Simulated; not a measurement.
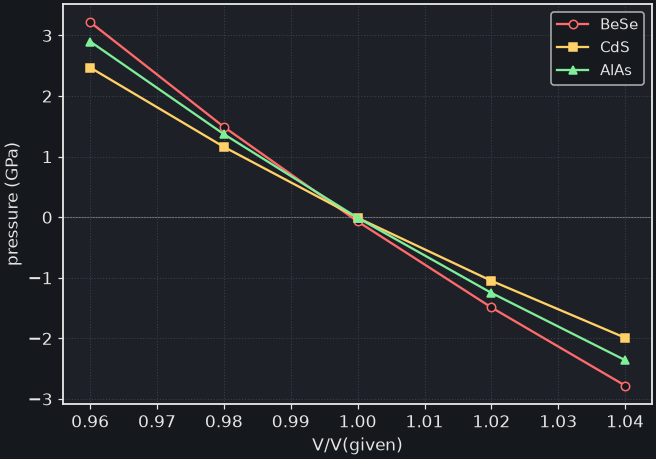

The picture above shows the pressure against V/V(given), with one curve for each compound, for AlAs, BeSe and CdS (all in space group F-43m (No. 216)).

Method: plane-wave density functional theory, PAW datasets, Gaussian smearing 0.05 eV: equation of state, the given zero-pressure cell scaled in volume with shape and atoms relaxed (as far as symmetry leaves them free). Level: rPW86-PBE with rVV10, no spin polarisation.

```
                setting   value
exact exchange fraction       0
          fraction rule   fixed
     exchange screening   0 1/Å
            wave cutoff  420 eV
                 k mesh   8×8×8
```

V(given) differs: BeSe 17.56 Å³/atom, CdS 26.12 Å³/atom, AlAs 23.79 Å³/atom.

For BeSe: what does the pressure do across the range?

Answer. It falls from 3.22 GPa at V/V(given) 0.96 to −2.78 GPa at 1.04, and changes sign near 1.00.

For CdS: what does the pressure do across the range?

Answer. It falls from 2.47 GPa at V/V(given) 0.96 to −1.99 GPa at 1.04, and changes sign near 1.00.

For AlAs: how does the pressure vary with V/V(given)?

Answer. It falls from 2.90 GPa at V/V(given) 0.96 to −2.36 GPa at 1.04, and changes sign near 1.00.

Time and hardware: 15 of the runs behind this (inputs of 2 atoms) needed 0.56 to 1.1 s of wall time each (median 0.86 s), on 4 threads of Arm Neoverse V1 or Arm Neoverse V2. Launch command: `dft run input.yaml --threads 4 --pin off --max-ram 8192MiB --backend cpu --events-out ev --progress --plain --runs-dir out`. The hosts were shared, and the program was a development build.
